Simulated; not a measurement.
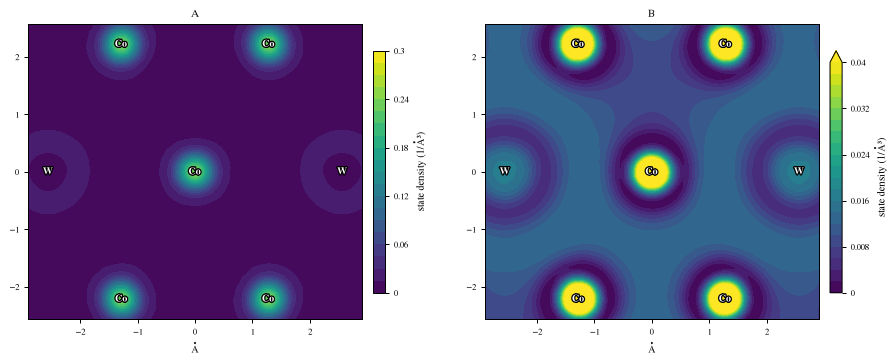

Co₃W: densities of the states in two energy windows, on the (001) plane of the conventional cell.

Space group P6_3/mmc; not relaxed (largest force 0.7 eV/Å); the calculation finds a residual pressure of about −19 GPa at this fixed cell; spin-polarised. Net moment 1.8 μB in the 8-atom cell of the calculation; not all magnetic orders were tried. Spin-orbit coupling, left out here, splits and shifts the levels of such heavy elements, by tenths of an eV up to several eV.

Computed with DFT LDA, scalar-relativistic, plane waves, PAW.

The plotted fields are those of the smooth pseudo-waves, so they aren't physical inside the PAW spheres.

> Match the panels to the energy ranges (zero at the Fermi level): −9.3 to −6.2 eV and −6.2 to −3.1 eV.

Panel A: −6.2 to −3.1 eV, the middle third of the occupied valence band, mainly Co 3d (55 %), W 5d (30 %) and Co 4s (15 %).
Panel B: −9.3 to −6.2 eV, the lower third of the occupied valence band, mainly Co 4s (55 %) and W 6s (30 %).
The characters are Löwdin shares on a minimal set of atomic orbitals.

The run took 20 s on 2 threads of AMD EPYC 9R45 96-Core Processor (Zen 5), with other jobs on the host, peak memory 1 GiB.
